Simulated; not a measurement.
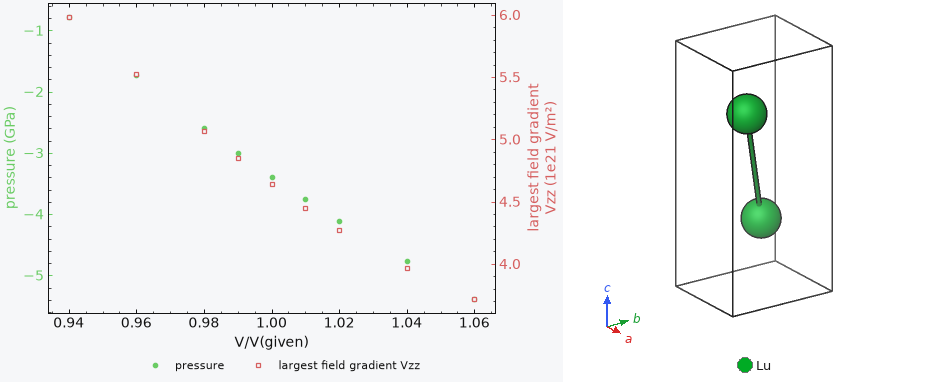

Calculation: periodic Kohn-Sham DFT of a crystal at fixed atoms, scaled to the stated factor times the given cell; pressure positive in compression. Level: PBEsol.

```json
{"setting": "method", "value": "frozen-core PAW"}
{"setting": "relativity", "value": "scalar"}
{"setting": "k mesh", "value": "13×13×8"}
{"setting": "occupations", "value": "Fermi–Dirac"}
{"setting": "smearing width", "value": "0.03 eV"}
{"setting": "wave cutoff", "value": "420 eV"}
{"setting": "PAW set", "value": "soft_2"}
```

Cell as given: a = 3.510 Å, b = 3.510 Å, c = 5.567 Å, α = 90.00°, β = 90.00°, γ = 120.00°; 2 atoms.

Pressure and largest field gradient Vzz against V/V(given) for Lu, space group P6_3/mmc (No. 194). The conventional cell is drawn beside the plot.

V(given) is 29.69 Å³/atom.

The pressure falls from −0.781 GPa at V/V(given) 0.94 to −5.380 GPa at 1.06. The largest field gradient Vzz falls from 5.982 1e21 V/m² at V/V(given) 0.94 to 3.721 1e21 V/m² at 1.06.

Keep in mind: PAW files made with PBE; field gradient without spin-orbit coupling on heavy atoms; no gap: field gradients move with the k mesh; no spin-orbit coupling on heavy atoms; the volumes run don't bracket the minimum of the energy, so any equilibrium value is extrapolated; the atomic fractions, and in a volume scan the shape, are frozen while scaling, which makes layered, chain and framework solids too stiff.

One of the inputs:
```
crystal:
  lattice:
    - [3.5098988894, 0.0, 0.0]
    - [-1.7549494447, 3.039661603, 0.0]
    - [0.0, 0.0, 5.5666]
  atoms:
    - { symbol: Lu, position: [0.3333333333, 0.6666666667, 0.25] }
    - { symbol: Lu, position: [0.6666666667, 0.3333333333, 0.75] }
kpoints:
  mp_grid: { grid: [13, 13, 8] }
  band_path:
    path:
      - [0.0, 0.0, 0.0]
      - [0.5, 0.0, 0.0]
      - [0.3333333333, 0.3333333333, 0.0]
      - [0.0, 0.0, 0.0]
      - [0.0, 0.0, 0.5]
      - [0.5, 0.0, 0.5]
      - [0.3333333333, 0.3333333333, 0.5]
      - [0.0, 0.0, 0.5]
      - [0.5, 0.0, 0.5]
    npoints: 14
scf:
  occupations: { method: fermi_dirac, width: 0.03 }
hamiltonian:
  xc: pbesol
  pseudopotentials: { kind: paw }
output:
  forces: true
  stress: true
  eigenvalues: true
  efg: { contact_densities: true }
  populations: true
  bader: true
  dos: { projected: true, de: 0.2, e_range: [-14, 8] }
  write_density: true
  write_potential: true
  elf: true
  volumetric_format: npy
```

Run as:
```bash
dft run input.yaml --threads 1 --pin off --max-ram 3072MiB --backend cpu --events-out ev --progress --plain --runs-dir out
```

Cost: 9 timed runs behind this (inputs of 2 atoms) took 16 to 31 s of wall time each (median 23 s), on one thread of Arm Neoverse N1 or Arm Neoverse V1. The hosts were shared with other jobs. The program was a development build.
